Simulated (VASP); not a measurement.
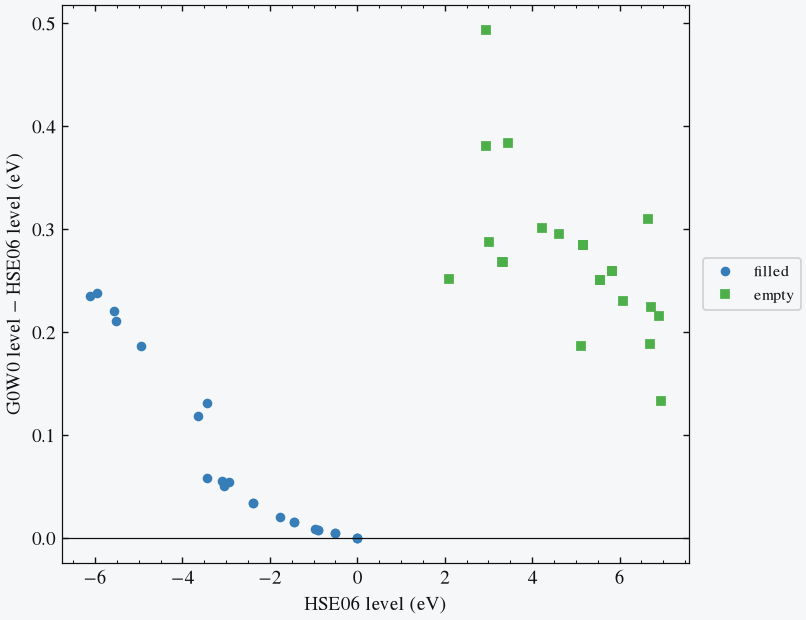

Change of each level from HSE06 to G0W0 against its HSE06 energy, both sets counted from their own valence top.

System: zincblende AlAs, space group F-43m, 2 atoms in the primitive cell; cubic a = 5.661 Å. Starting point: HSE06, VASP PAW PBE potentials, release 64 (As_GW, Al_GW), no spin polarisation, no spin-orbit coupling, 4×4×4 k mesh, 500 eV cutoff, Gaussian smearing of 0.01 eV (VASP 6.6.1). Many-body step: G0W0 with cutoff of the response function 200 eV, frequency points 48, empty bands 170 and GW iterations 1.

Q: By how much does the gap open?

A: Over the k points that were corrected, the smallest gap goes from 2.10 eV in HSE06 (Γ to X) to 2.35 eV in G0W0 (Γ to X), a change of +0.25 eV (+12 %).

Q: Is the correction a rigid shift of the empty levels?

A: Counted from the valence top, the lowest empty level moves by +0.49 eV at Γ, +0.39 eV at L and +0.25 eV at X; over the 8 points that were corrected the shifts run from +0.18 to +0.49 eV: a spread of 0.31 eV on a mean of 0.32 eV, so one scissor shift doesn't describe this level.

Q: Is the valence band stretched or squeezed?

A: Down to 6.1 eV under the top, deeper filled levels rise against the top by about 0.04 eV for each eV of depth, so the valence band is squeezed by about 4 %.

| k point | HSE06 direct gap (eV) | G0W0 direct gap (eV) |
| --- | --- | --- |
| Γ | 2.96 | 3.45 |
| L | 3.85 | 4.22 |
| X | 4.48 | 4.70 |

The k mesh is coarse (spacing up to 0.48 Å⁻¹), so the values aren't converged, least of all with exact exchange. Bands, screening cutoff and mesh are small and nothing is extrapolated, so the quasiparticle values aren't converged. The PAW data sets were made with another functional. Spin-orbit coupling is left out, which matters for As.

Time and hardware: the VASP run behind this (2 atoms in its input) took 22 min on one MPI rank of Intel Xeon Platinum 8559C (Emerald Rapids). The command was `mpirun -np 1 vasp_std > vasp.out`. The host was shared with other jobs, which can slow a run.
